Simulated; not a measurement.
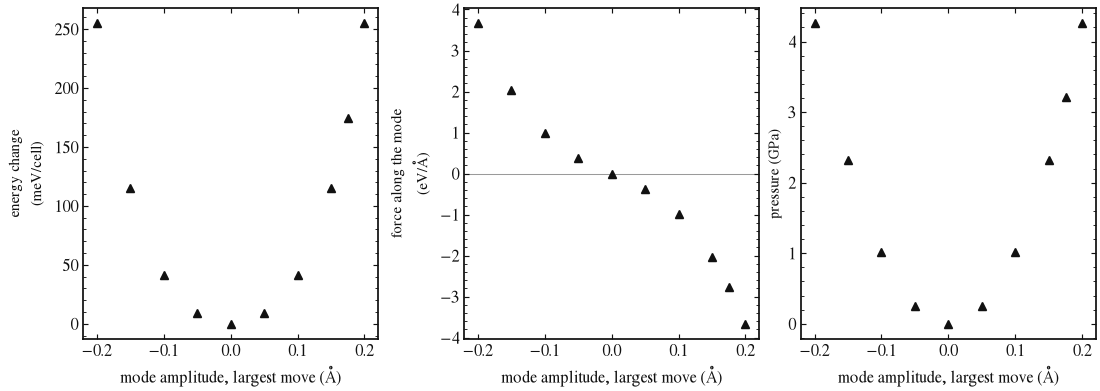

The picture above shows the energy change, force along the mode and pressure against mode amplitude for TiO₂, space group I4_1/amd (No. 141).

The given structure:
```yaml
crystal:
  lattice:
    - [-1.88897, 1.88897, 4.79140]
    - [1.88897, -1.88897, 4.79140]
    - [1.88897, 1.88897, -4.79140]
  atoms:
    - { symbol: Ti, position: [0.00000, 0.00000, 0.00000] }
    - { symbol: Ti, position: [0.75000, 0.25000, 0.50000] }
    - { symbol: O, position: [0.20730, 0.20730, 0.00000] }
    - { symbol: O, position: [0.95730, 0.45730, 0.50000] }
    - { symbol: O, position: [0.54270, 0.04270, 0.50000] }
    - { symbol: O, position: [0.79270, 0.79270, 0.00000] }
```

Displacement pattern for amplitude 1 (x, y, z for each atom, in the order of the cell):
```json
{"atom": "Ti1", "x": "-1.00", "y": "0.00", "z": "0.00"}
{"atom": "Ti2", "x": "1.00", "y": "0.00", "z": "0.00"}
{"atom": "O3", "x": "-0.06", "y": "0.00", "z": "0.00"}
{"atom": "O4", "x": "-0.07", "y": "0.00", "z": "0.00"}
{"atom": "O5", "x": "0.06", "y": "0.00", "z": "0.00"}
{"atom": "O6", "x": "0.07", "y": "0.00", "z": "0.00"}
```

Computed with an electronic-structure code: a normal mode of the cell frozen into a crystal at growing amplitude, by plane-wave density functional theory with PAW datasets, free energies less that of the undisturbed cell, pressure positive in compression; scalar-relativistic. Level: r2SCAN, no spin polarisation.

- wave cutoff: 500 eV
- k mesh: 8×8×8
- occupations: Gaussian
- smearing width: 0.05 eV
- k shift: (0, 0, 0) (mesh steps)
- start: relaxed

The points at mode amplitude −0.15, −0.05, 0.1 and 0.2 follow from computed ones by symmetry.

**Is the given structure stable along this path?**

Yes: the energy rises on both sides of the starting structure, which is therefore a minimum along this path.

**What does the force along the mode do across the range?**

It falls from 3.66 eV/Å at mode amplitude −0.200 Å to −3.66 eV/Å at 0.200 Å, and changes sign near 0.000 Å.

**What does the pressure do across the range?**

It goes from 4.258 GPa at mode amplitude −0.200 Å to 4.258 GPa at 0.200 Å, not monotonically, with a low of 0.000 GPa at 0.000 Å.

Time and hardware: 6 of the runs behind this (r2SCAN single point; inputs of 6 atoms) needed 34 s to 1.7 min of wall time each (median 77 s), on 2 threads of AMD EPYC (Zen 3). Launch command: `dft run input.yaml --threads 2 --pin off --max-ram 5120MiB --backend cpu --events-out ev --progress --plain --runs-dir out`. The hosts were shared, so the times are rough. The program was a development build.
